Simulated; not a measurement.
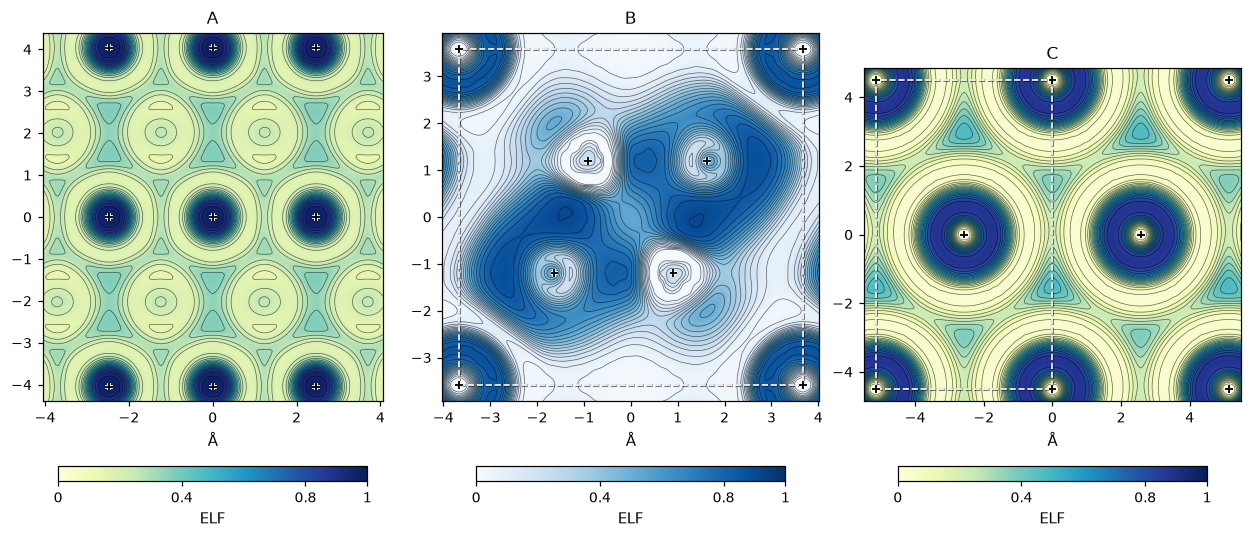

The ELF of 3 systems, each on a plane through atoms (crosses mark nuclei in the plane).

Theory: Kohn-Sham DFT of a periodic cell, PBE, built-in PAW.

System 1: SrAl₂Si₂, the (110) plane of the conventional cell. Space group P-3m1; a structure from a database of computed crystals, not necessarily the ambient phase; not relaxed (largest force 0.3 eV/Å); computed pressure about 4 GPa in this cell.

```
Sr Si Al
1.0
     4.13375    0.00000    0.00000
    -2.06688    3.57993    0.00000
     0.00000    0.00000    7.33867
Sr Si Al
1 2 2
Direct
  0.00000 0.00000 0.00000
  0.33333 0.66667 0.27806
  0.66667 0.33333 0.72194
  0.33333 0.66667 0.62410
  0.66667 0.33333 0.37590
```

System 2: Rb, the (001) plane of the conventional cell. Space group Cmcm; a structure from a database of computed crystals, not necessarily the ambient phase.

System 3: Co, the (100) plane of the conventional cell. Space group P6₃/mmc; a structure from a database of computed crystals, not necessarily the ambient phase; computed pressure about 4 GPa in this cell; spin-polarised.

```
Co
1.0
     2.47056    0.00000    0.00000
    -1.23528    2.13957    0.00000
     0.00000    0.00000    8.08823
Co
4
Cartesian
  1.2353 0.7132 6.0662
  0.0000 0.0000 4.0441
  0.0000 1.4264 2.0221
  0.0000 0.0000 0.0000
```

Match each panel to its system.

Answer. Panel A is system 3, Co: the plane holds Co. Co–Co (2.47 Å): the ELF is about 0.25 at the midpoint (no shared electron pair shows on this line). Panel B is system 1, SrAl₂Si₂: the plane holds Sr, Si and Al. Al–Si (2.49 Å): the ELF peaks at about 0.90 between the atoms. Panel C is system 2, Rb: the plane holds Rb. Rb–Rb (5.14 Å): the ELF is about 0.20 at the midpoint; no shared electron pair shows on this line.

Cost: 3 timed runs behind this (PBE single point; inputs of 2 to 5 atoms) needed 2.3 to 22 s of wall time each, on 2 threads of Arm Neoverse V1. Launch command: `dft run input.yaml --threads 2 --pin off --max-ram 5120MiB --backend cpu --events-out ev --progress --plain --runs-dir out`. The hosts were shared with other jobs. The program was a development build.
